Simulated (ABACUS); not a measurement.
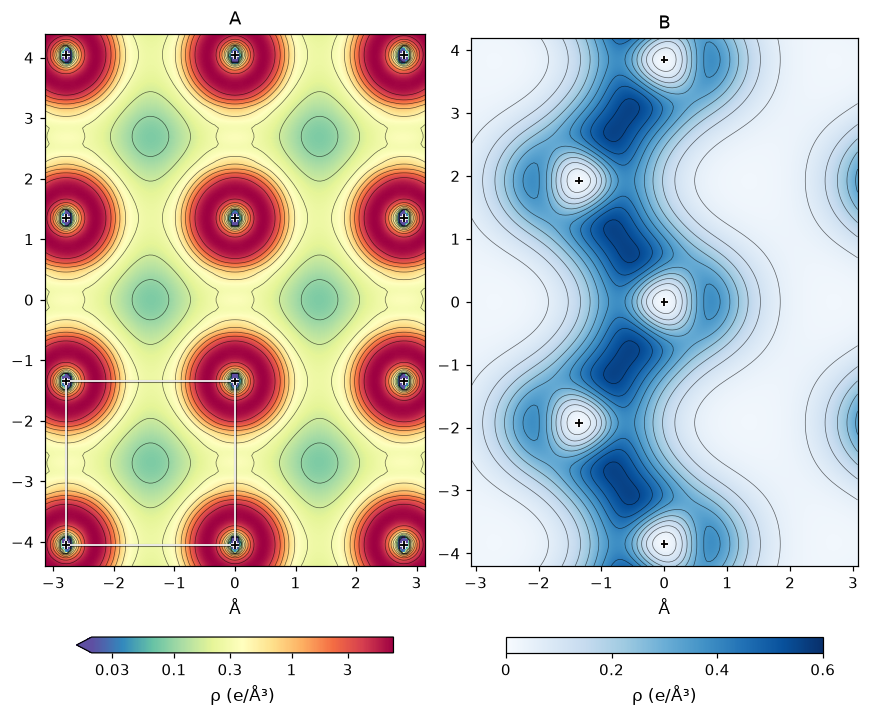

The valence charge density (pseudo) of 2 systems, each on a plane through atoms (crosses mark nuclei in the plane).

Computed with Kohn-Sham DFT of a periodic cell, HSE-type, SG15 ONCV 1.2 PBE in ABACUS 3.10.1.

System 1: Ge, the (010) plane of the conventional cell. Space group Cmmm; a cell that goes back to a database of computed crystals (as listed there, or changed since), not necessarily the ambient phase.

System 2: Si, the (011) plane of the conventional cell. Space group Fd-3m; a cell that goes back to a database of computed crystals (as listed there, or changed since), not necessarily the ambient phase.

```xyz
8
Lattice="5.4437 0.0000 0.0000 0.0000 5.4437 0.0000 0.0000 0.0000 5.4437" Properties=species:S:1:pos:R:3 pbc="T T T"
Si    0.0000    0.0000    0.0000
Si    2.7219    2.7219    0.0000
Si    2.7219    0.0000    2.7219
Si    0.0000    2.7219    2.7219
Si    1.3609    1.3609    1.3609
Si    4.0828    4.0828    1.3609
Si    4.0828    1.3609    4.0828
Si    1.3609    4.0828    4.0828
```

> Match each panel to its system.

Panel A is system 1, Ge: the plane holds Ge. Ge–Ge (2.70 Å): ρ is about 0.35 e/Å³ halfway. Panel B is system 2, Si: the plane holds Si. Si–Si (2.36 Å): ρ at the midpoint is about 0.56 e/Å³.

Time and hardware: of two timed runs behind this (HSE-type single point), the shorter took 26 s of wall time and the longer 59 s, on 8 threads of AMD EPYC 7571 or AMD EPYC 9R45 (Zen 5). Launch command: `OMP_NUM_THREADS=8 abacus > log`. The hosts were shared with other jobs, which can slow a run.
